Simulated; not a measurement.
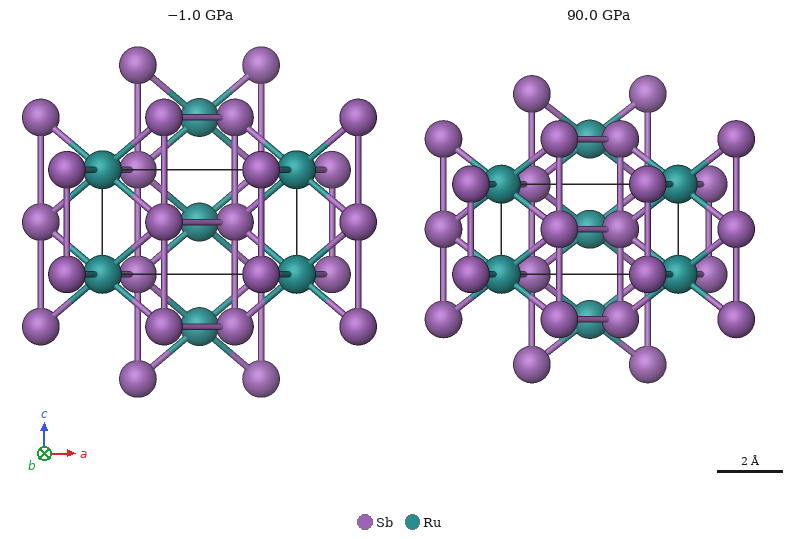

Solid Sb₂Ru (set up in Pnnm), relaxed (cell and atoms) at several target pressures. The picture shows the first and the last member. A ball-and-stick model of the cell of the calculation, seen along the b axis.

Computed with an electronic-structure code: DFT r2SCAN, scalar-relativistic, plane waves, PAW. Settings: plane-wave cutoff 500 eV; k-point mesh 6 × 6 × 12 at −1.0 to 50.0, 8 × 6 × 12 at 90.0 GPa; occupations gaussian; smearing width 0.01 eV; no spin polarisation; cell and atoms relaxed; force threshold 0.008 eV/Å.

```
pressure (GPa)  volume (Å³/atom)  a (Å)  b (Å)  c (Å)
          −1.0            21.677  5.990  6.731  3.226
           0.0            21.498  5.978  6.714  3.214
           1.0            21.338  5.968  6.697  3.203
           4.0            20.868  5.933  6.655  3.171
          12.0            19.854  5.858  6.559  3.100
          25.0                 ?      ?      ?      ?
          50.0            17.054  5.619  6.277  2.901
          90.0            15.441  5.455  6.105  2.782
```

One row is withheld. What does the calculation give there?

Murnaghan's form V = V₀(1 + B′P/B₀)^(−1/B′), with V₀ = 21.498 Å³ from the row at zero pressure, fits the other rows with B₀ = 128 GPa and B′ = 4.10 (largest miss 0.028 Å³). At 25.0 GPa it gives 21.498 × (1 + 4.10 × 25.0/128)^(−1/4.10) = 18.625 Å³ per atom. The calculation gives 18.640 Å³/atom (a = 5.760 Å, b = 6.440 Å, c = 3.015 Å). The estimate is 0.015 Å³/atom too low. From the first member to the last: Ru–Ru 3.226 → 2.782 Å, Sb–Sb 3.226 → 2.782 Å, Sb–Sb 2.899 → 2.570 Å.

The whole series:

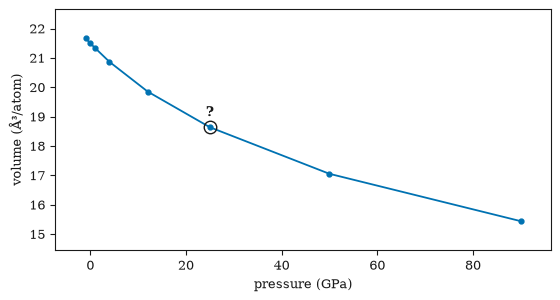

Whether another phase lies lower wasn't checked.

Cost: 8 of the runs behind this (inputs of 6 atoms) took 1.8 to 5.7 min of wall time each (median 2.4 min), on 1 to 2 threads of AMD EPYC 9R45 (Zen 5) or Arm Neoverse V2. Of these: r2SCAN cell relaxation, 5.7 min on 2 threads. Launch command of the longest: `dft run input.yaml --threads 2 --pin off --max-ram 5120MiB --backend cpu --events-out ev --progress --plain --runs-dir out`. The hosts were shared, so the times are rough. The program was a development build.
